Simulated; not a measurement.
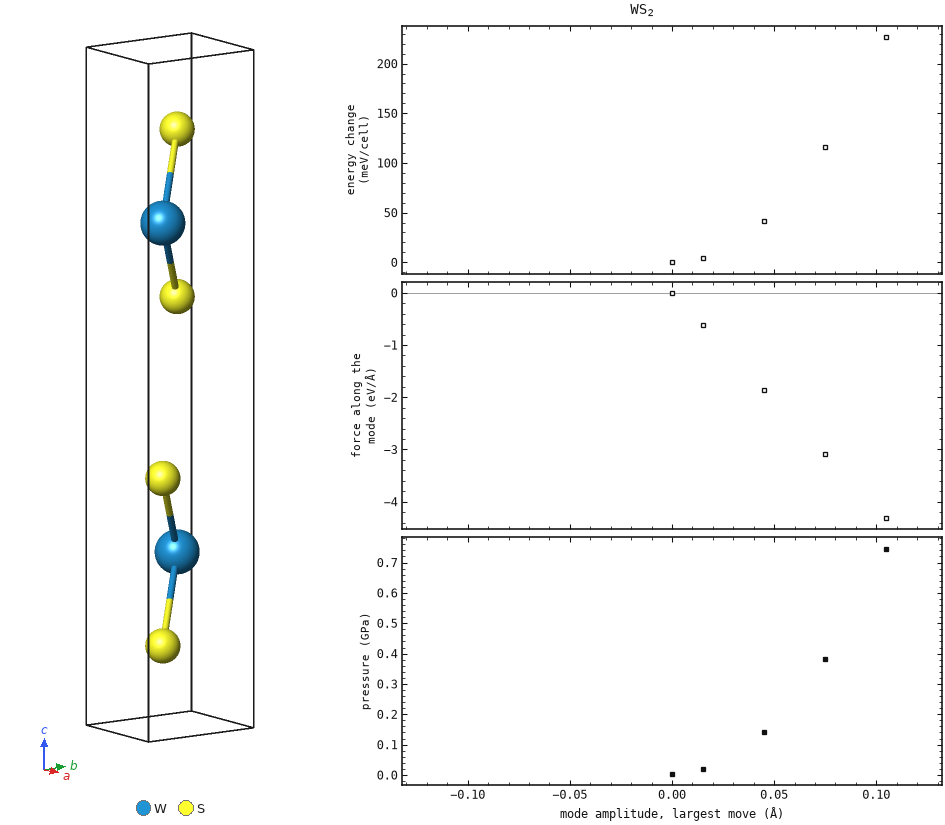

The picture above shows the energy change, force along the mode and pressure against mode amplitude for WS₂, space group P6_3/mmc (No. 194). The cell is drawn beside the plot.

The given structure:
```xyz
6
Lattice="3.1461 0.0000 0.0000 -1.5731 2.7246 0.0000 0.0000 0.0000 12.6917" Properties=species:S:1:pos:R:3 pbc="T T T"
W     0.0000    1.8164    3.1729
W     1.5731    0.9082    9.5188
S     0.0000    1.8164    7.9512
S     1.5731    0.9082    1.6054
S     0.0000    1.8164   11.0864
S     1.5731    0.9082    4.7405
```

Displacement pattern for amplitude 1 (x, y, z for each atom, in the order of the cell):
| atom | x | y | z |
| --- | --- | --- | --- |
| W1 | 0.00 | 0.00 | 0.00 |
| W2 | 0.00 | 0.00 | 0.00 |
| S3 | 1.00 | 0.00 | 0.00 |
| S4 | 1.00 | 0.00 | 0.00 |
| S5 | −1.00 | 0.00 | 0.00 |
| S6 | −1.00 | 0.00 | 0.00 |

Method: a normal mode of the cell frozen into a crystal at growing amplitude, by plane-wave density functional theory with PAW datasets, free energies less that of the undisturbed cell, pressure positive in compression; scalar-relativistic. Level: PBEsol, no spin polarisation.

- wave cutoff: 420 eV
- k mesh: 12×12×2
- occupations: Gaussian
- smearing width: 0.05 eV
- k shift: (0, 0, 0) (mesh steps)
- start: relaxed

The points at mode amplitude −0.09, −0.03, 0.06 and 0.12 follow from computed ones by symmetry.

The points at mode amplitude −0.120 Å, −0.090 Å, −0.060 Å, −0.030 Å, 0.030 Å, 0.060 Å, 0.090 Å and 0.120 Å are left out of the plot. What values does the calculation give there?

```json
{"mode amplitude, largest move (Å)": "-0.120", "energy change (meV/cell)": "296.0", "force along the mode (eV/Å)": "4.93", "pressure (GPa)": "0.973"}
{"mode amplitude, largest move (Å)": "-0.090", "energy change (meV/cell)": "166.6", "force along the mode (eV/Å)": "3.70", "pressure (GPa)": "0.549"}
{"mode amplitude, largest move (Å)": "-0.060", "energy change (meV/cell)": "74.1", "force along the mode (eV/Å)": "2.47", "pressure (GPa)": "0.246"}
{"mode amplitude, largest move (Å)": "-0.030", "energy change (meV/cell)": "18.5", "force along the mode (eV/Å)": "1.23", "pressure (GPa)": "0.065"}
{"mode amplitude, largest move (Å)": "0.030", "energy change (meV/cell)": "18.5", "force along the mode (eV/Å)": "-1.23", "pressure (GPa)": "0.065"}
{"mode amplitude, largest move (Å)": "0.060", "energy change (meV/cell)": "74.1", "force along the mode (eV/Å)": "-2.47", "pressure (GPa)": "0.246"}
{"mode amplitude, largest move (Å)": "0.090", "energy change (meV/cell)": "166.6", "force along the mode (eV/Å)": "-3.70", "pressure (GPa)": "0.549"}
{"mode amplitude, largest move (Å)": "0.120", "energy change (meV/cell)": "296.0", "force along the mode (eV/Å)": "-4.93", "pressure (GPa)": "0.973"}
```

Timing: 9 of the runs behind this (PBEsol single point; inputs of 6 atoms) took 2.4 to 6.4 s of wall time each (median 5.2 s), on 2 threads of Intel Xeon Platinum 8488C (Sapphire Rapids). Launch command: `dft run input.yaml --threads 2 --pin off --max-ram 5120MiB --backend cpu --events-out ev --progress --plain --runs-dir out`. The hosts were shared, and the program was a development build.
